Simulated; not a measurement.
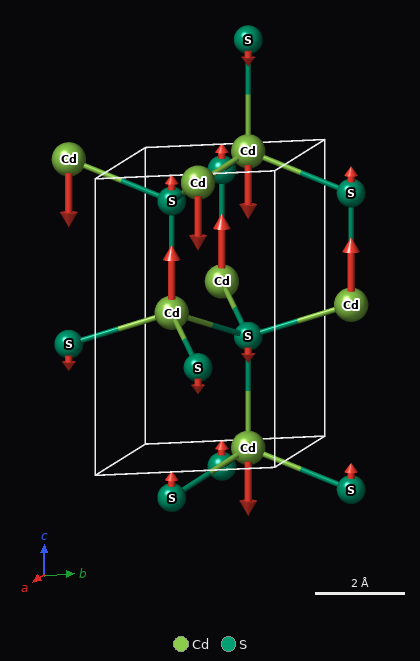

One vibrational mode of crystalline CdS at the zone centre. The red arrows give the relative displacements of the atoms. A ball-and-stick model of the cell of the calculation, seen slightly off an axis.

Computed with DFT PBE, scalar-relativistic, plane waves, PAW. (plane-wave cutoff 420 eV; k-point mesh 12 × 12 × 4; occupations fixed; no spin polarisation)

Frequencies are those without the non-analytic (LO–TO) term.

Q: What mode is this, and where does it lie in the spectrum?

A: This is the B₁ mode at 3.86 THz, optical level 2 of 6, counted from below, silent by symmetry (neither infrared- nor Raman-active). All motion is along c; atoms of one kind move against one another, with no net shift of any sublattice; the kinetic energy is shared as Cd 98 %, S 2 %.

Run time: a run of the PBE phonon calculation behind this took 40 min of wall time on one thread of Intel Xeon at 2.5 GHz (Skylake/Cascade Lake), with a peak memory of 2 GiB. The host was shared with other jobs. The program was a development build.
